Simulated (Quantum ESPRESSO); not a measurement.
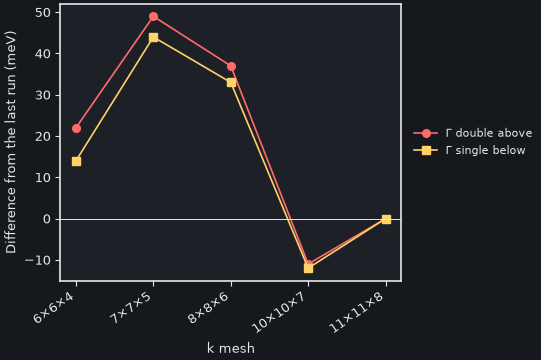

Levels of AlB2-type ThSi₂, space group P6/mmm (No. 191), 3 atoms in the cell (a = 3.985 Å, c = 4.220 Å (hexagonal axes)), a metal, as the k mesh is raised at fixed smearing. Each is counted from the Fermi level of its run and named by k point, degeneracy (spin aside) and its side in the last run. Method: PBE, unnamed-code NC SR PBE actinides with PseudoDojo, no spin polarisation, no spin-orbit coupling, 952 eV cutoff, Fermi-Dirac smearing of 0.14 eV (Quantum ESPRESSO 7.5).

How do these levels converge with the mesh?

They move together: their mean lies up to 47 meV from that of the last run, and each level follows the mean within 4 meV. So it is mostly the Fermi level that moves: it is fixed by counting states on the mesh. The last step, from 10×10×7 to 11×11×8, still moves them by up to 12 meV.

```csv
k mesh,Γ double above (eV),Γ single below (eV)
6×6×4,0.317,−1.518
7×7×5,0.344,−1.488
8×8×6,0.332,−1.499
10×10×7,0.284,−1.544
11×11×8,0.295,−1.532
```

Spin-orbit coupling is left out, which matters for Th.

Run times: 5 timed runs behind this (PBE single point; inputs of 3 atoms) took 19 to 67 s of wall time each (median 35 s), on 2 MPI ranks of Arm Neoverse V2. Launch command: `OMP_NUM_THREADS=1 mpirun -n 2 pw.x -nk 2 -in pw.in > pw.out`. The hosts were shared with other jobs.
